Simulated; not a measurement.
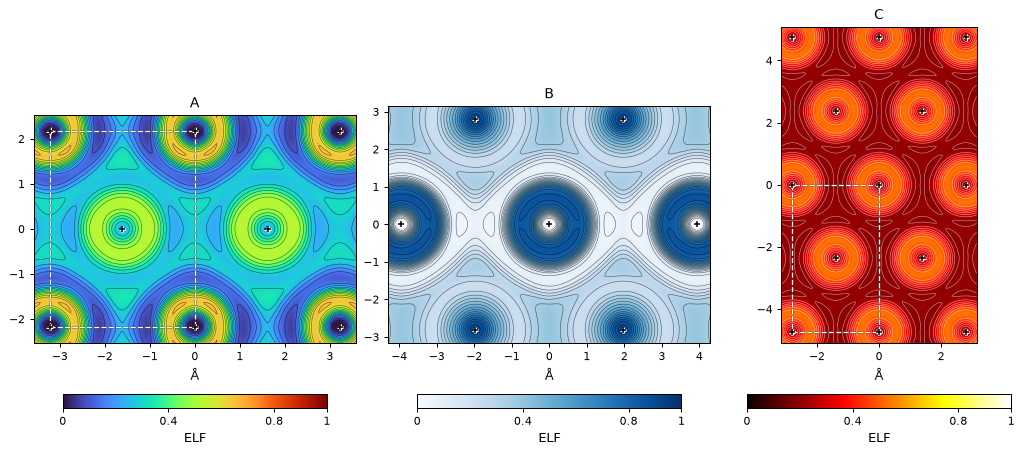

The electron localisation function of 3 systems, each on a plane through atoms (crosses mark nuclei in the plane).

Method: DFT PBEsol, scalar-relativistic, plane waves, PAW.

System 1: TiPd, the (11̄0) plane of the conventional cell. Space group P4/mmm; changed on purpose from its base cell (strain -0.030 along x and y, +0.015 along z, atoms carried along); computed without spin polarisation.

```cif
data_structure
_symmetry_space_group_name_H-M 'P 1'
_symmetry_Int_Tables_number 1
_cell_length_a 3.0846
_cell_length_b 3.0846
_cell_length_c 3.2277
_cell_angle_alpha 90.000
_cell_angle_beta 90.000
_cell_angle_gamma 90.000
_cell_volume 30.71
loop_
_atom_site_label
_atom_site_type_symbol
_atom_site_fract_x
_atom_site_fract_y
_atom_site_fract_z
_atom_site_occupancy
Ti1 Ti 0.50000 0.50000 0.50000 1
Pd1 Pd 0.00000 0.00000 0.00000 1
```

System 2: Pd, the (101̄) plane of the conventional cell. Space group Immm; changed on purpose from its base cell (strain +0.0300 x Voigt [0, 0, 0, 0, 1, 0], atoms carried along).

System 3: SrCd, the (011) plane of the conventional cell. Space group P4/mmm; changed on purpose from its base cell (strain -0.015 along x and y, +0.000 along z, atoms carried along).

```
Sr Cd
1.0
     3.94295    0.00000    0.00000
     0.00000    3.94295    0.00000
     0.00000    0.00000    4.00300
Sr Cd
1 1
Direct
  0.50000 0.50000 0.50000
  0.00000 0.00000 0.00000
```

Question: Which map belongs to which system?

Answer: Panel A is system 1, TiPd: the plane holds Ti and Pd. Ti–Pd (2.71 Å): the ELF is about 0.25 at the midpoint; no localised pair shows between them. Panel B is system 3, SrCd: the plane holds Sr and Cd. Sr–Cd (3.43 Å): the ELF is about 0.15 at the midpoint; no localised pair shows between them. Panel C is system 2, Pd: the plane holds Pd. Pd–Pd (2.75 Å): the ELF is about 0.20 at the midpoint; no shared electron pair shows on this line.

Timing: 3 timed runs behind this (PBEsol single point) took 18 to 19 s of wall time each, on one thread of Arm Neoverse V1. Launch command: `dft run input.yaml --threads 1 --pin off --max-ram 2560MiB --backend cpu --events-out ev --progress --plain --runs-dir out`. The hosts were shared with other jobs. The program was a development build.
